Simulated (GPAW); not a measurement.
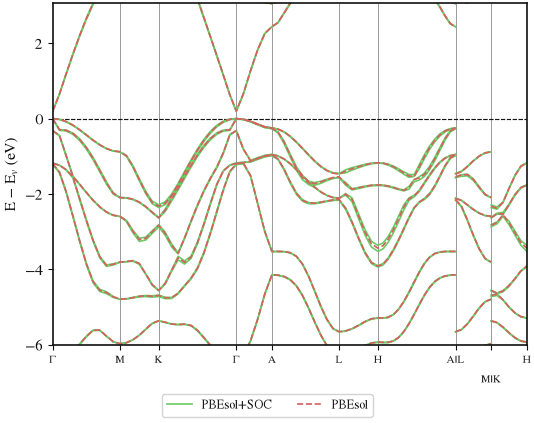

Band structures of InGaN₂, space group P3m1, 4 atoms in the cell (a = 3.399 Å, c = 5.552 Å (hexagonal axes)), by two methods on the same cell. Each is counted from its own valence-band top.

> What changes from one method to the other?

The gap hardly changes: PBEsol+SOC gives a gap of 0.20 eV along the path and PBEsol gives a gap of 0.20 eV along the path.

Settings. PBEsol+SOC: PAW data sets generated in the run's folder for this functional, spin-orbit coupling, no magnetisation, 9×9×5 k mesh, 800 eV cutoff, Fermi-Dirac smearing of 0.05 eV (GPAW 26.7.0). PBEsol: PAW data sets generated in the run's folder for this functional, no spin polarisation, no spin-orbit coupling, 9×9×5 k mesh, 800 eV cutoff, Fermi-Dirac smearing of 0.05 eV (GPAW 26.7.0).

The cell is at −4 GPa in PBEsol+SOC and −4 GPa in PBEsol. LDA, GGA and most meta-GGA functionals understate gaps. The cell comes from a database of computed structures, and whether it is the stable form of this composition wasn't checked. PBEsol+SOC: spin-orbit coupling was added after a scalar SCF, so levels and gaps hold it while energy, forces, pressure and moments don't. PBEsol+SOC: this program's spin-orbit splittings come out too wide for heavy elements.

Timing: two timed runs behind this (PBEsol band structure; inputs of 4 atoms) needed 2.7 min of wall time each, on one thread of Arm Neoverse V1. The hosts were shared, so the times are rough.
